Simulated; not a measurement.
System: a slab cut from LiPb (slab content Li₅Pb₅), space group Pm-3m (No. 221).

The given structure:
```yaml
crystal:
  lattice:
    - [2.52770, 1.45930, 2.06450]
    - [-2.52770, 1.45930, 2.06450]
    - [0.00000, -2.91870, 2.06450]
  atoms:
    - { symbol: Li, position: [0.50000, 0.50000, 0.50000] }
    - { symbol: Pb, position: [0.00000, 0.00000, 0.00000] }
```

One of the inputs:
```
crystal:
  lattice:
    - [3.5750599718, 0.0, 0.0]
    - [0.0016502901, 5.0564814612, 0.0]
    - [0.0, 0.0, 25.1106295983]
  atoms:
    - { symbol: Li, position: [0.5, 0.0, 0.2986782936] }
    - { symbol: Pb, position: [0.0, 0.5, 0.2986782936] }
    - { symbol: Li, position: [0.5, 0.5, 0.3993391468] }
    - { symbol: Pb, position: [0.0, 0.0, 0.3993391468] }
    - { symbol: Li, position: [0.5, 0.0, 0.5] }
    - { symbol: Pb, position: [0.0, 0.5, 0.5] }
    - { symbol: Li, position: [0.5, 0.5, 0.6006608532] }
    - { symbol: Pb, position: [0.0, 0.0, 0.6006608532] }
    - { symbol: Li, position: [0.5, 0.0, 0.7013217064] }
    - { symbol: Pb, position: [0.0, 0.5, 0.7013217064] }
basis:
  ecutwfc: 420
kpoints:
  mp_grid: { grid: [10, 7, 1] }
hamiltonian:
  xc: pbe
scf:
  occupations: { method: gaussian, width: 0.1 }
output:
  forces: true
  eigenvalues: true
  write_density: true
  write_potential: true
  elf: true
  volumetric_format: npy
relax:
  adjacent_minimum: "off"
  f_tol: 0.02
  max_steps: 60
efield:
  axis: 3
  dipole_correction: true
  ramp_width: 0.04
```

Launched with:
```bash
dft run input.yaml --threads 2 --pin off --max-ram 5632MiB --backend cpu --events-out ev --progress --plain --runs-dir out
```

How it was computed, with an electronic-structure code: spacing and rumpling of the atomic planes of a slab cut from the relaxed bulk cell along the Miller plane (conventional indices), bottom to top, after all atoms relax, plane waves with PAW datasets, Γ-centred k mesh. Level: PBE, no spin polarisation.

- space group in which the indices count: 166
- Miller index h: 1
- Miller index k: 1
- Miller index l: 0
- top plane: LiPb
- bottom plane: LiPb
- planes: 5
- surface cell: (1, 1)
- slab thickness as cut: 10.11 Å
- vacuum: 15 Å
- surface area: 18.08 Å²
- surface a: 3.575 Å
- surface b: 5.056 Å
- surface angle: 90 °
- slab atoms: 10
- wave cutoff: 420 eV
- k mesh: 10×7×1
- occupations: Gaussian
- smearing width: 0.1 eV
- boundary: dipole corrected

Predict the spacing change of each pair of planes. The cases: 1–2; 2–3; 3–4; 4–5.

The least value, −0.019 Å, is that of 1–2 and 4–5, and the largest, 0.014 Å, that of 2–3 and 3–4.

```csv
pair of planes,spacing change (Å),spacing to next (Å)
1–2,-0.019,2.509
2–3,0.014,2.541
3–4,0.014,2.541
4–5,-0.019,2.509
```

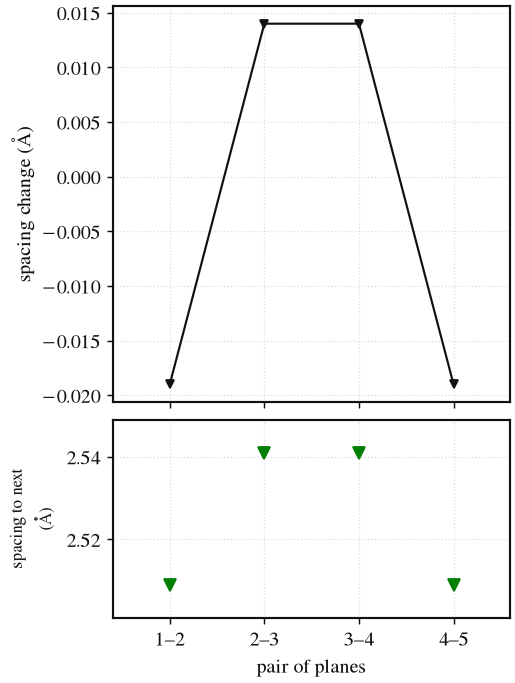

Caveats: coarse k mesh in the bulk run; k mesh lowers the symmetry in the bulk run; no spin-orbit coupling, which matters for these elements; xc potential rough in thin density.

Wall-clock times: PBE cell relaxation (2 atoms), 16 s; PBE single point (2 runs, 2 to 10 atoms), 4.5 to 43 s each; PBE relaxation (10 atoms), 2.7 min. They ran on 2 threads of Arm Neoverse V1. This isn't a like-for-like benchmark. The hosts were shared, so the times are rough. The program was a development build.
